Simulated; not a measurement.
Consider PbO$_{2}$.

The calculation's input:

```
crystal:
  lattice:
    - [5.0746786664, 0.0, 0.0]
    - [0.0, 5.0746786664, 0.0]
    - [0.0, 0.0, 3.4457293656]
  atoms:
    - { symbol: Pb, position: [0.0, 0.0, 0.0] }
    - { symbol: Pb, position: [0.5, 0.5, 0.5] }
    - { symbol: O, position: [0.30797738, 0.30797738, 0.0] }
    - { symbol: O, position: [0.19202262, 0.80797738, 0.5] }
    - { symbol: O, position: [0.69202262, 0.69202262, 0.0] }
    - { symbol: O, position: [0.80797738, 0.19202262, 0.5] }
basis:
  ecutwfc: 420
kpoints:
  mp_grid: { grid: [8, 8, 10] }
hamiltonian:
  xc: pbe
scf:
  occupations: { method: gaussian, width: 0.01 }
output:
  forces: true
  stress: true
  eigenvalues: true
  write_density: true
  write_potential: true
  elf: true
  volumetric_format: npy
relax:
  adjacent_minimum: "off"
  f_tol: 0.01
  max_steps: 80
  cell: { stress_tol: 0.05 }
```

Run with:

```sh
dft run input.yaml --threads 1 --pin off --max-ram 2560MiB --backend cpu --events-out ev --progress --plain --runs-dir out
```

Below, planes, directions and counts refer to the conventional cell (a = 5.08 Å, b = 5.08 Å, c = 3.44 Å, α = 90.00°, β = 90.00°, γ = 90.00°).

The fields are those of the relaxed geometry.

Space group P4₂/mnm; started from the database_136 prototype, which need not be the ambient phase.

Method: DFT PBE, scalar-relativistic, plane waves, PAW.

### What will maps of the valence pseudo-density and electron localisation function show?

Pb–O (2.21 Å): ρ at the midpoint is about 0.57 e/Å³; the ELF peaks at about 0.80 in the valence shell of O, 0.6 Å from its nucleus, and drops to about 0.20 between the two atoms.

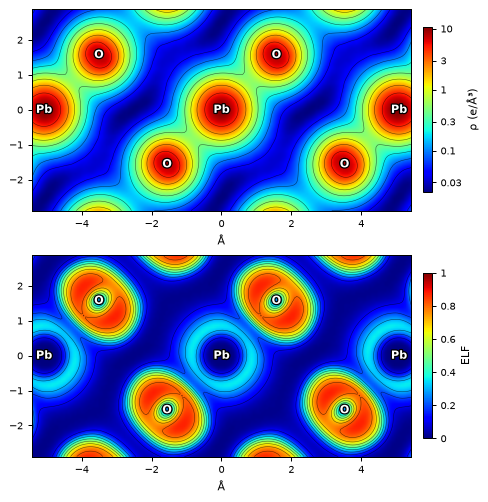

Computed valence pseudo-density and electron localisation function on the (001) plane of the conventional cell, in this order. 

In a PAW calculation such maps are meaningful between the atoms, not at the nuclei.

Run time: the PBE cell relaxation behind this (6 atoms in its input) took 64 s on one thread of Intel Xeon Platinum 8375C (Ice Lake), with a peak memory of 0.54 GiB. The host was shared, and the program was a development build.
